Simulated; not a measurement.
Input file:

```
crystal:
  lattice:
    - [0.0, 3.188, 3.188]
    - [3.188, 0.0, 3.188]
    - [3.188, 3.188, 0.0]
  atoms:
    - { symbol: Cs, position: [0.0, 0.0, 0.0] }
    - { symbol: H, position: [0.5, 0.5, 0.5] }
basis:
  ecutwfc: 420
  fft_grid_basis: typed
kpoints:
  mp_grid: { grid: [10, 10, 10] }
hamiltonian:
  xc: pbe
  pseudopotentials: { kind: paw }
scf:
  occupations: { method: gaussian, width: 0.05 }
  n_extra_bands: 6
output:
  forces: true
  stress: false
  eigenvalues: true
  bader: false
  write_density: false
  volumetric_format: npy
  band_densities:
    - { e_range: [-1.77, -1.16] }
    - { e_range: [1.16, 1.77] }
    - { e_range: [-2.88, -1.14] }
    - { e_range: [-9.9, -9.01] }
    - { e_range: [-22.61, -22.44] }
  dos:
    e_range: [-30, 8]
    de: 0.02
    method: { smearing: { sigma: 0.03, scheme: gaussian } }
    projected: { site_lists: { Cs: [Cs], H: [H] } }
checkpoint:
  read: start.run
  write: ck
  compress: false
  write_wavefunctions: false
  write_every: 100000
```

Command:

```sh
dft run input.yaml --threads 1 --pin off --max-ram 2560MiB --backend cpu --events-out ev --progress --plain --runs-dir out
```

The picture shows the conventional cell (a = 6.38 Å, b = 6.38 Å, c = 6.38 Å, α = 90.00°, β = 90.00°, γ = 90.00°).

Space group Fm-3m.

These are results of an electronic-structure code, DFT PBE, scalar-relativistic, plane waves, PAW, not measurements.

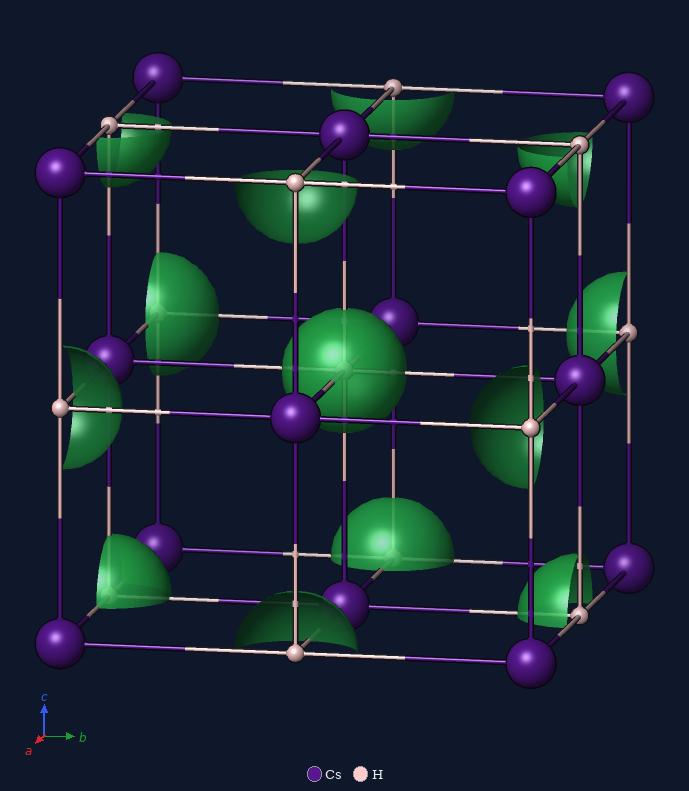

CsH. Density of the Kohn–Sham states from −0.6 to 0.0 eV about the valence-band maximum (the top of the valence band), scaled to one electron a cell: green surface at 0.08 1/Å³, in the conventional cell seen slightly off an axis.

In a PAW calculation such maps are meaningful between the atoms, not at the nuclei.

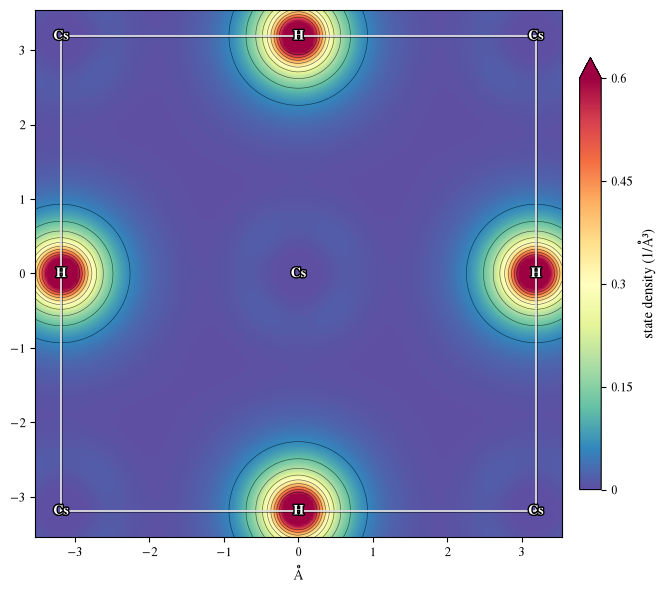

Second picture: a map on the (100) plane of the conventional cell.

Q: Which atoms and orbitals make up these states?

A: Projected on a minimal set of atomic orbitals (Löwdin), they are H 1s (85 %) and Cs 6s (10 %).
In space (atomic cells sized by Bader volumes) the density divides as H about 80 % and Cs about 20 %.
Little of the density lies between the atoms' surroundings.

The run took 4.2 s on 1 thread of Arm Neoverse N1, with other jobs on the host, peak memory 0.32 GiB.
